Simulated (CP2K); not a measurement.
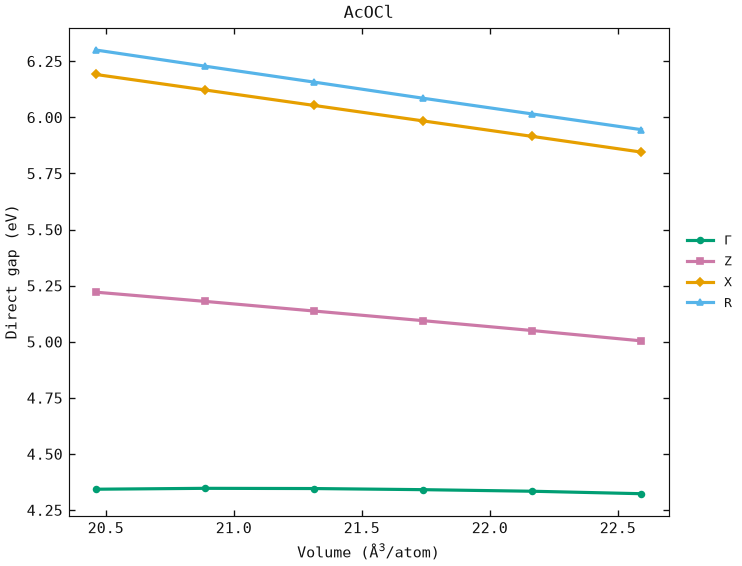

Direct gap at each named k point.

System: AcOCl, space group P4/nmm, 6 atoms in the cell. The cell is scaled at fixed shape and fractional positions. At 21.74 Å³/atom, a = 4.278 Å, c = 7.127 Å (tetragonal axes). Method: PBE, AcPP1_POTENTIALS Ac GTH-PBE-q11; POTENTIAL_UZH Cl GTH-PBE-q7, O GTH-PBE-q6; DZVP-MOLOPT-GTH, TZVP-MOLOPT-PBE-GTH basis, no spin polarisation, no spin-orbit coupling, 6×6×4 k mesh, Fermi-Dirac smearing of 0.05 eV (CP2K 2026.2).

> How does each gap move from 20.46 Å³/atom to 22.59 Å³/atom?

Γ stays within 0.02 eV, Z falls by 0.22 eV, X falls by 0.35 eV and R falls by 0.36 eV.

> What are the deformation potentials dE/d ln V?

Straight lines against ln V have slopes of −0.2 eV at Γ, −2.2 eV at Z, −3.5 eV at X and −3.6 eV at R.

The values:
| volume | Γ (eV) | Z (eV) | X (eV) | R (eV) |
| --- | --- | --- | --- | --- |
| 20.46 Å³/atom | 4.34 | 5.22 | 6.19 | 6.30 |
| 20.89 Å³/atom | 4.35 | 5.18 | 6.12 | 6.23 |
| 21.31 Å³/atom | 4.35 | 5.14 | 6.05 | 6.16 |
| 21.74 Å³/atom | 4.34 | 5.09 | 5.98 | 6.08 |
| 22.17 Å³/atom | 4.33 | 5.05 | 5.91 | 6.01 |
| 22.59 Å³/atom | 4.32 | 5.00 | 5.84 | 5.95 |

The basis of atomic orbitals isn't converged, which shifts gaps and empty levels. Spin-orbit coupling is left out, which matters for Ac. LDA, GGA and most meta-GGA functionals understate gaps.

Run times: 6 timed runs behind this (PBE single point; inputs of 6 atoms) needed 49 to 67 s of wall time each (median 53 s), on 2 threads of Arm Neoverse V1. Launch command of the longest: `OMP_NUM_THREADS=2 cp2k.psmp -i acclo_scf.inp -o acclo_scf.out`. The hosts were shared with other jobs.
